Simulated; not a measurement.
Consider Nb$_{2}$O$_{5}$.

The calculation's input:

```
crystal:
  lattice:
    - [3.091102, -2.626306, 0.0]
    - [3.091102, 2.626306, 0.0]
    - [-2.800159, 0.0, 5.02812814]
  atoms:
    - { symbol: Nb, position: [0.150302, 0.229092, 0.295059] }
    - { symbol: Nb, position: [0.770908, 0.849698, 0.704941] }
    - { symbol: O, position: [0.362684, 0.791066, 0.353734] }
    - { symbol: O, position: [0.762114, 0.88408, 0.036049] }
    - { symbol: O, position: [0.11592, 0.237886, 0.963951] }
    - { symbol: O, position: [0.208934, 0.637316, 0.646266] }
    - { symbol: O, position: [0.71714, 0.28286, 0.5] }
hamiltonian:
  xc: pbe
  pseudopotentials: { kind: paw }
kpoints:
  mp_grid: { grid: [5, 5, 4] }
scf:
  occupations: { method: fermi_dirac, width: 0.05 }
output:
  forces: true
  stress: true
  eigenvalues: true
  write_density: true
  write_potential: true
  elf: true
  volumetric_format: npy
```

Run with:

```sh
dft run input.yaml --threads 4 --pin off --max-ram 11264MiB --backend cpu --events-out ev --progress --plain --runs-dir out
```

Below, planes, directions and counts refer to the conventional cell (a = 6.18 Å, b = 5.25 Å, c = 5.76 Å, α = 90.00°, β = 119.11°, γ = 90.00°).

Space group C2; a cell that goes back to a database of computed crystals (as listed there, or changed since), not necessarily the ambient phase; not relaxed (largest force 0.5 eV/Å).

All numbers below come from an electronic-structure code, Kohn-Sham DFT of a periodic cell, PBE, built-in PAW.

Predict the valence pseudo-density and electron localisation function between the atoms.

Nb–O (1.87 Å): ρ is about 1.3 e/Å³ halfway; the ELF peaks at about 0.80 in the valence shell of O, 0.6 Å from its nucleus, and drops to about 0.35 between the two atoms.

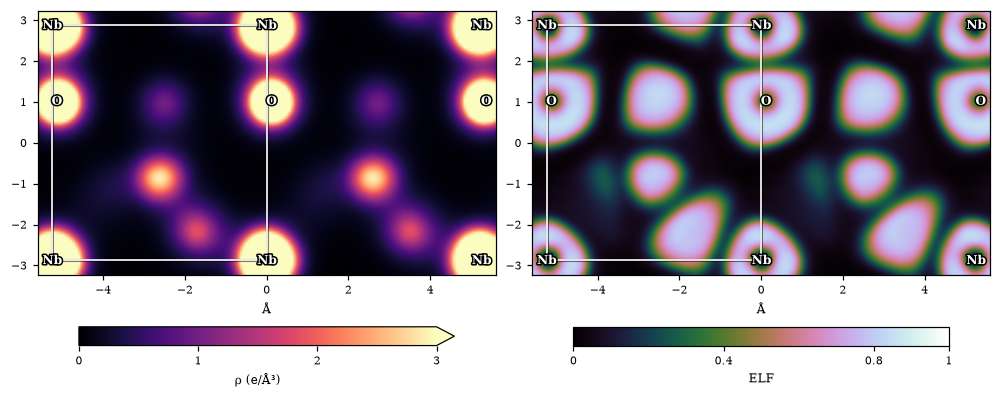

Computed valence pseudo-density and electron localisation function on the (100) plane of the conventional cell, in this order. Atoms just off the plane (Nb, 0.7 Å away and O, 0.6 Å away) can leave unmarked features too.

Core electrons are frozen (PAW), and the valence fields are smoothed inside the atomic spheres.

The PBE single point behind this (7 atoms in its input) took 3.7 s on 4 threads of Arm Neoverse V2, with a peak memory of 0.39 GiB. The host was shared, so the time is rough. The program was a development build.
